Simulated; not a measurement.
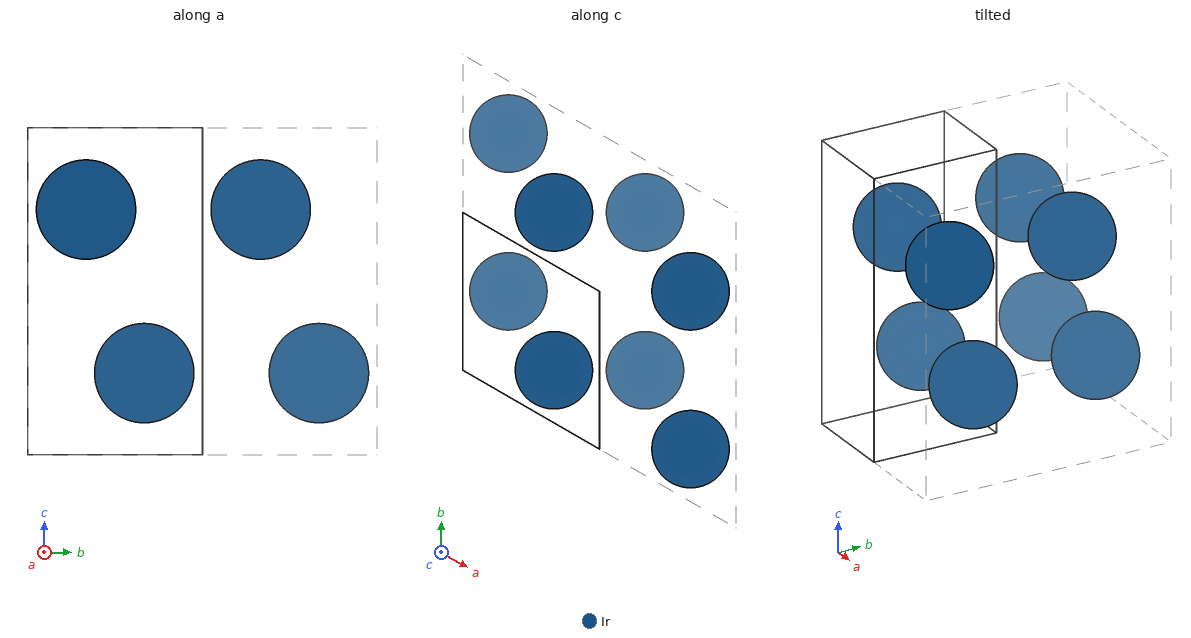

View along the a axis, along the c axis and slightly off an axis, drawn as a spheres-only model. A block of 2×2×1 cells is shown, with one conventional unit cell in solid outline.

The element is iridium. The lattice is primitive hexagonal and the space group P6_3/mmc (No. 194). In terms of structure types, this is hexagonal close-packed (Mg type). The cell holds two atoms. About every Ir there are twelve Ir in an anticuboctahedral arrangement.

Provenance: a structure listed in the Materials Project. Earlier steps of the study may have refined or changed the cell and positions. It was set up as input for a calculation with the program.

Time and hardware: the PBE single point behind this (2 atoms in its input) lasted 0.03 s of wall time on one thread (processor not recorded). The program was a development build.
